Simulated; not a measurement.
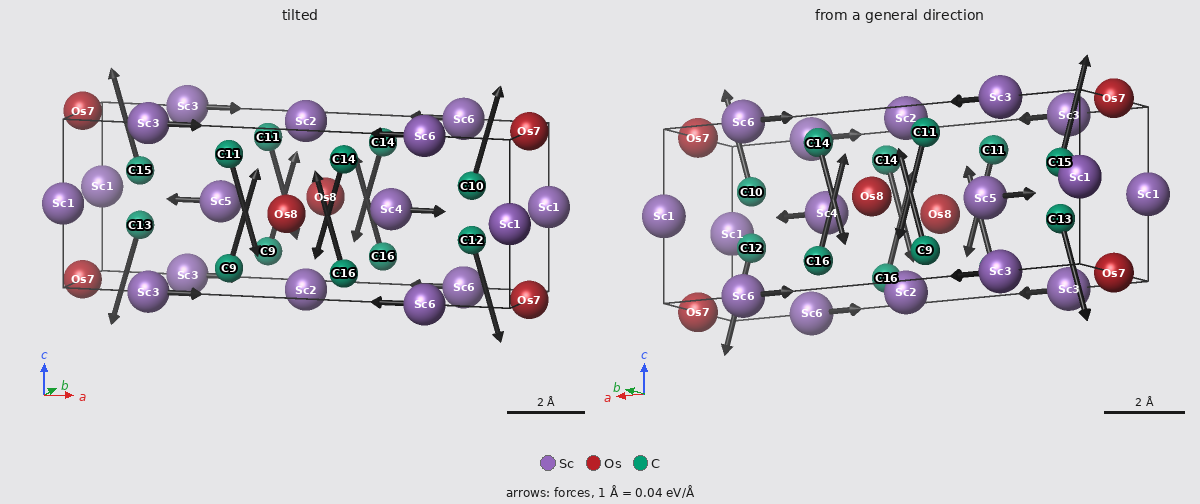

We look at a spheres-only model of the crystal slightly off an axis and from a general direction. Atoms at the boundary of the simulation cell (the box) are drawn once for each face, edge or corner they touch. The arrows are the computed forces on the atoms.

System: Sc3OsC4. Computed with DFT, PAW plane waves, PBE. Settings: a cutoff energy of 420 eV, 3×10×7 k-points, Fermi-Dirac smearing of 0.1 eV, no spin polarisation.

Judging by the arrows, is the geometry relaxed?

Answer. No. The atoms still feel forces of up to about 0.098 eV/Å, above a usual threshold of 0.01 to 0.03 eV/Å.

The picture shows a measured structure from the Crystallography Open Database, scaled to 97.4 % of the listed volume; the geometry isn't optimised. An electronic-structure calculation with the program was run on it.

The run behind this (16 atoms in its input) took 4.1 min of wall time on one thread (processor not recorded). The program was a development build.
